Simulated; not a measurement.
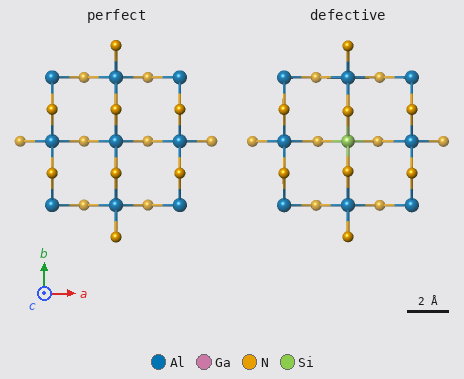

Left: perfect AlGaN2. Right: the same region with one point defect, after relaxing the atoms in a supercell of 32 sites. A ball-and-stick model of the atoms within 5.4 Å of one point, in a slice 4.2 Å thick across the line of sight, seen along the c axis.

Method: DFT PBE, scalar-relativistic, plane waves, PAW. Settings: plane-wave cutoff 420 eV; k-point mesh 2 × 2 × 2; occupations gaussian; smearing width 0.01 eV; mesh shifted by (0.5, 0.5, 0.5); no spin polarisation. The cell is small and the k-mesh coarse, so the numbers are rough. A uniform background neutralises the charged cell. The axes drawn are those of the host's conventional cell.

**Which defect is it?**

An aluminium atom is replaced by silicon.

The charge state of the cell is +1.

**How does the lattice respond?**

In the host the Al atom has 4 N at 1.91 Å; the Si atom ends with 4 N at 1.80 Å. Of the host's atoms, a nitrogen atom moves furthest from its site, by 0.11 Å.

Wall-clock times with 32 atoms in the input, where recorded: PBE single point, 12 s on 4 threads of Arm Neoverse N1; PBE relaxation, 25 s on 4 threads of Intel Xeon Platinum 8375C (Ice Lake). Each time covers all that its run computed. The machines were shared, and the program was a development build.
